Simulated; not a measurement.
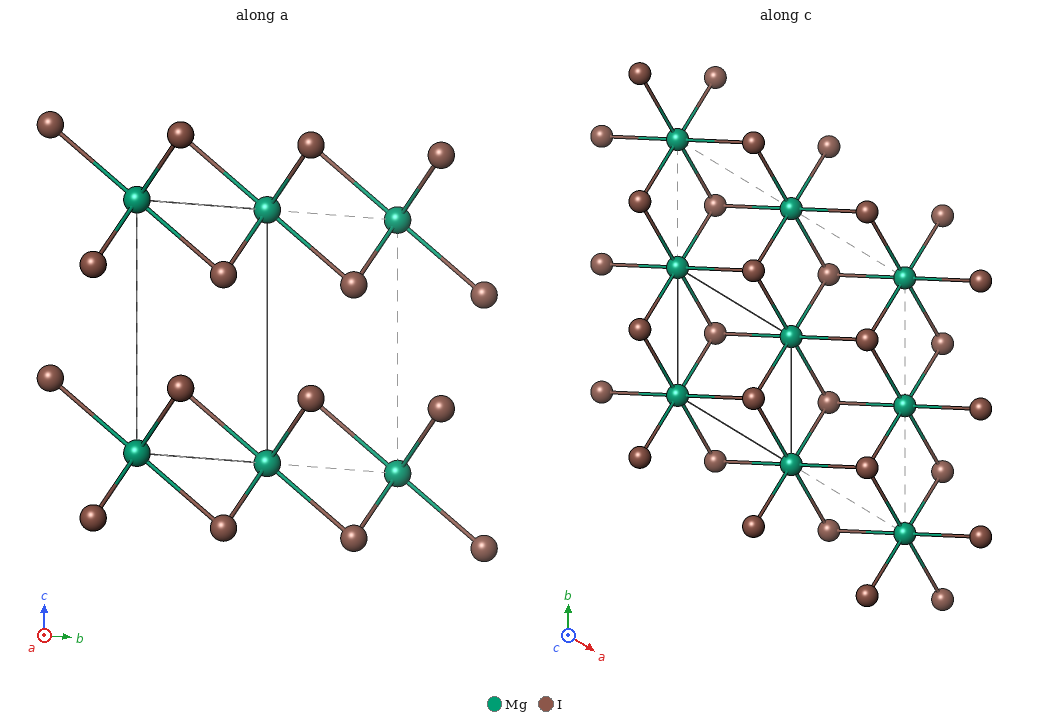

Figure: ball-and-stick view along the a axis and along the c axis. A 2×2×1 array of cells is drawn; the simulation cell has the solid edges. Some atoms of the next cells are drawn as well.

Full input:
```yaml
crystal:
  lattice:
    - [4.4430468719, 0.0, 0.0]
    - [-2.2215234359, 3.6581825313, -0.143888393]
    - [0.0, -0.27448, 7.09276906]
  atoms:
    - { symbol: Mg, position: [0.0, 0.0, 0.0] }
    - { symbol: I, position: [0.3322068172, 0.6644136345, 0.7308837348] }
    - { symbol: I, position: [0.6677931828, 0.3355863655, 0.2691162652] }
basis:
  ecutwfc: 420
kpoints:
  mp_grid: { grid: [6, 6, 4] }
hamiltonian:
  xc: pbesol
scf:
  occupations: { method: gaussian, width: 0.02 }
output:
  forces: true
  stress: true
  eigenvalues: true
```

Computed with an electronic-structure code, DFT PBEsol, scalar-relativistic, plane waves, PAW. Settings: a kinetic-energy cutoff of 420 eV, the zone sampled with 6×6×4 points, Gaussian smearing of 0.02 eV, no spin polarisation.

> Is it a metal or an insulator at this level of theory?

A semiconductor at this level, with a gap of 2.49 eV on the k-mesh (the true edges may lie between mesh points, so the gap can be somewhat smaller).

> State the hydrostatic pressure.

The computed pressure is -4.3 GPa (stretched: it would shrink). The stress isn't hydrostatic: its largest component is 5.3 GPa in size.

The structure was taken from a measured structure from the Crystallography Open Database. The cell was then strained or its atoms displaced on purpose. It was run through an electronic-structure code as a DFT input.

At this level of theory the cell isn't at rest (stretched, at -4 GPa and forces up to 1.1 eV/Å), so its distances can differ from those at equilibrium, the more so the softer the solid.

Timing: the PBEsol single point behind this (3 atoms in its input) took 5.9 s of wall time on one thread (processor not recorded). The program was a development build.
